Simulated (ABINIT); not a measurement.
# Optical-spectrum calculation, with input and output: Ti (part 1 of 2)

The run: optical-spectrum calculation of Ti (Im-3m, 1 atom in the cell). Method and program: Kohn-Sham DFT of a periodic cell, PBEsol, PseudoDojo NC SR PBEsol v0.4.1 standard, no spin polarisation (ABINIT 10.8.3).

The structure derives from an entry of the Crystallography Open Database.

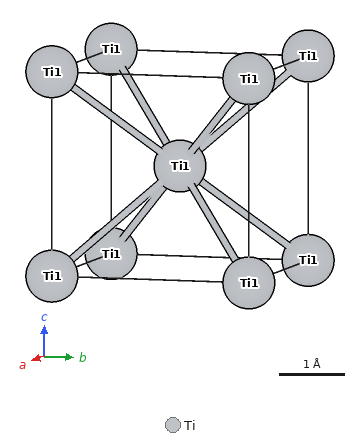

Figure 1. The input geometry (ball-and-stick view of the cell 2 times as large as that of the calculation, set on its symmetry axes, seen slightly off an axis; atoms are numbered from 1 in the order of the input). An atom can appear more than once, as a periodic image.

**The input**
```
ndtset 3

pp_dirpath "./"
pseudos "Ti.upf"

acell 3*1.0 Angstrom
rprim
    -1.6055636900     1.6055636900     1.6055636900
     1.6055636900    -1.6055636900     1.6055636900
     1.6055636900     1.6055636900    -1.6055636900
ntypat 1
znucl 22
natom 1
typat 1
chkprim 0
chksymtnons 0
tolsym 1.0e-6
xred
            0.0            0.0            0.0

ecut 1142.878222 eV
ecutsm 0.5

ngkpt 14 14 14
nshiftk 2
shiftk
     0.2500000000     0.2500000000     0.2500000000
    -0.2500000000    -0.2500000000    -0.2500000000
istwfk *1

ixc -116133

occopt 3
tsmear 0.136 eV

nstep 80

iomode 3
prteig 0
prtebands 0

nband1 10
tolvrs1 1.0e-12
prtden1 1
prtwf1 0
kptopt1 1

iscf2 -3
getden2 1
nband2 22
nbdbuf2 4
tolwfr2 1.0e-12
nstep2 120
prtden2 0
kptopt2 1

optdriver3 8
wfk_task3 "wfk_optics_fullbz"
getwfk3 2
nband3 18
kptopt3 1
prtevk3 1
inclvkb3 2
```

**File optic.abi**
```
&FILES
 ddkfile_1 = 'runo_DS3_1_EVK.nc',
 ddkfile_2 = 'runo_DS3_2_EVK.nc',
 ddkfile_3 = 'runo_DS3_3_EVK.nc',
 wfkfile = 'runo_DS3_WFK.nc'
/
&PARAMETERS
 broadening = 0.005512,
 domega = 0.002,
 maxomega = 0.8,
 scissor = 0.000000,
 tolerance = 0.002
/
&COMPUTATIONS
 num_lin_comp = 1,
 lin_comp = 11,
 num_nonlin_comp = 0
/
```

Run on 1 thread of Arm Neoverse V1, 112 GiB of memory available, shared host.

Command:
```bash
abinit run.abi > log 2>&1
optic optic.abi > optic.log 2>&1
```

**What the program printed**
```
.Version 10.8.3 of ABINIT
 DATASET    1 : space group Im -3 m (#229); Bravais cI (body-center cubic)
================================================================================
 Values of the parameters that define the memory need for DATASET  1.
     intxc =       0    ionmov =       0      iscf =       7    lmnmax =       6
     lnmax =       6     mgfft =      32  mpssoang =       3    mqgrid =    3001
     natom =       1  nloc_mem =       1    nspden =       1   nspinor =       1
    nsppol =       1      nsym =      48    n1xccc =    2501    ntypat =       1
    occopt =       3   xclevel =       2
       mpw =        1475          nfft =       32768          nkpt =         168
================================================================================
================================================================================

 DATASET    2 : space group Im -3 m (#229); Bravais cI (body-center cubic)
================================================================================
 Values of the parameters that define the memory need for DATASET  2.
     intxc =       0    ionmov =       0      iscf =      -3    lmnmax =       6
     lnmax =       6     mgfft =      32  mpssoang =       3    mqgrid =    3001
     natom =       1  nloc_mem =       1    nspden =       1   nspinor =       1
    nsppol =       1      nsym =      48    n1xccc =    2501    ntypat =       1
    occopt =       3   xclevel =       2
       mpw =        1475          nfft =       32768          nkpt =         168
================================================================================
================================================================================

 DATASET    3 : space group Im -3 m (#229); Bravais cI (body-center cubic)
================================================================================
 Values of the parameters that define the memory need for DATASET  3.
     intxc =       0    ionmov =       0      iscf =       7    lmnmax =       6
     lnmax =       6     mgfft =      32  mpssoang =       3    mqgrid =    3001
     natom =       1  nloc_mem =       1    nspden =       1   nspinor =       1
    nsppol =       1      nsym =      48    n1xccc =    2501    ntypat =       1
    occopt =       3   xclevel =       2
       mpw =        1475          nfft =       32768          nkpt =         168
================================================================================
================================================================================

--------------------------------------------------------------------------------
------------- Echo of variables that govern the present computation ------------
--------------------------------------------------------------------------------
 -outvars: echo values of preprocessed input variables --------
            acell      1.8897261259E+00  1.8897261259E+00  1.8897261259E+00 Bohr
              amu      4.78800000E+01
          chkprim           0
      chksymtnons           0
             ecut      4.20000000E+01 Hartree
           ecutsm      5.00000000E-01 Hartree
           getden1          0
           getden2          1
           getden3          0
           getwfk1          0
           getwfk2          0
           getwfk3          2
             iscf1          7
             iscf2         -3
             iscf3          7
              ixc     -116133
           jdtset        1    2    3
                       outvar_i_n : Printing only first  50 k-points.
         kptrlatt       14    0   14      0   14   14    -14  -14    0
          kptrlen      8.49541183E+01
            natom           1
            nband1         10
            nband2         22
            nband3         18
           nbdbuf1          0
           nbdbuf2          4
           nbdbuf3          0
           ndtset           3
            ngfft          32      32      32
             nkpt         168
            nstep1         80
            nstep2        120
            nstep3         80
             nsym          48
           ntypat           1
                       prtocc : prtvol=0, do not print more k-points.
                       prtocc : prtvol=0, do not print more k-points.
                       prtocc : prtvol=0, do not print more k-points.
           occopt           3
        optdriver1          0
        optdriver2          0
        optdriver3          8
           prtden1          1
           prtden2          0
           prtden3          1
        prtebands           0
           prteig           0
           prtevk1          0
           prtevk2          0
           prtevk3          1
            prtwf1          0
            prtwf2          1
            prtwf3          1
            rprim     -1.6055636900E+00  1.6055636900E+00  1.6055636900E+00
                       1.6055636900E+00 -1.6055636900E+00  1.6055636900E+00
                       1.6055636900E+00  1.6055636900E+00 -1.6055636900E+00
           shiftk      5.00000000E-01  5.00000000E-01 -5.00000000E-01
          spgroup         229
           tolsym      1.00000000E-06
           tolvrs1     1.00000000E-12
           tolvrs2     0.00000000E+00
           tolvrs3     0.00000000E+00
           tolwfr1     0.00000000E+00
           tolwfr2     1.00000000E-12
           tolwfr3     0.00000000E+00
           tsmear      4.99790782E-03 Hartree
            typat      1
         wfk_task1          0
         wfk_task2          0
         wfk_task3          7
                       outvars : Printing only first  50 k-points.
            znucl       22.00000

================================================================================

 chkinp: Checking input parameters for consistency, jdtset=   1.

 chkinp: Checking input parameters for consistency, jdtset=   2.

 chkinp: Checking input parameters for consistency, jdtset=   3.

================================================================================
== DATASET  1 ==================================================================

--- !DatasetInfo
iteration_state: {dtset: 1, }
dimensions: {natom: 1, nkpt: 168, mband: 10, nsppol: 1, nspinor: 1, nspden: 1, mpw: 1475, }
cutoff_energies: {ecut:  42.0, pawecutdg:  -1.0, }
electrons: {nelect:   1.20000000E+01, charge:   0.00000000E+00, occopt:   3.00000000E+00, tsmear:   4.99790782E-03, }
meta: {optdriver: 0, ionmov: 0, optcell: 0, iscf: 7, paral_kgb: 0, }
...

 Real(R)+Recip(G) space primitive vectors, cartesian coordinates (Bohr,Bohr^-1):
 R(1)= -3.0340757  3.0340757  3.0340757  G(1)=  0.0000000  0.1647948  0.1647948
 R(2)=  3.0340757 -3.0340757  3.0340757  G(2)=  0.1647948  0.0000000  0.1647948
 R(3)=  3.0340757  3.0340757 -3.0340757  G(3)=  0.1647948  0.1647948  0.0000000
 Unit cell volume ucvol=  1.1172213E+02 bohr^3
 Angles (23,13,12)=  1.09471221E+02  1.09471221E+02  1.09471221E+02 degrees

 getcut: wavevector=  0.0000  0.0000  0.0000  ngfft=  32  32  32
         ecut(hartree)=     42.000   => boxcut(ratio)=   2.08928

--- Pseudopotential description ------------------------------------------------
- pspini: atom type   1  psp file is ./Ti.upf
  22.00000  12.00000  180301                  znucl, zion, pspdat
12 -116133 2 -1 1586                          pspcod,pspxc,lmax,lloc,mmax
     nproj     2     2     2

   1.77230422E+02                                ecore*ucvol(ha*bohr**3)
--------------------------------------------------------------------------------

================================================================================

--- !BeginCycle
iteration_state: {dtset: 1, }
solver: {iscf: 7, nstep: 80, nline: 4, wfoptalg: 0, }
tolerances: {tolvrs: 1.00E-12, }
...

     iter   Etot(hartree)      deltaE(h)  residm     vres2
 ETOT  1  -59.259233879887    -5.926E+01 3.805E-01 4.971E+01
 ETOT  2  -59.288845094186    -2.961E-02 7.901E-02 4.390E+01
 ETOT  3  -59.299375522943    -1.053E-02 1.025E-02 9.638E-02
 ETOT  4  -59.299403815206    -2.829E-05 7.524E-03 5.897E-03
 ETOT  5  -59.299405194656    -1.379E-06 3.607E-03 5.869E-06
 ETOT  6  -59.299405198561    -3.905E-09 2.743E-03 3.757E-09
 ETOT  7  -59.299405198590    -2.846E-11 1.156E-03 9.574E-10
 ETOT  8  -59.299405198591    -1.492E-12 7.558E-04 2.877E-11
 ETOT  9  -59.299405198591     6.395E-13 2.933E-04 1.068E-14

 At SCF step    9       vres2   =  1.07E-14 < tolvrs=  1.00E-12 =>converged.

 Cartesian components of stress tensor (hartree/bohr^3)
  sigma(1 1)= -2.54873137E-05  sigma(3 2)=  0.00000000E+00
  sigma(2 2)= -2.54873137E-05  sigma(3 1)=  0.00000000E+00
  sigma(3 3)= -2.54873137E-05  sigma(2 1)=  0.00000000E+00
```
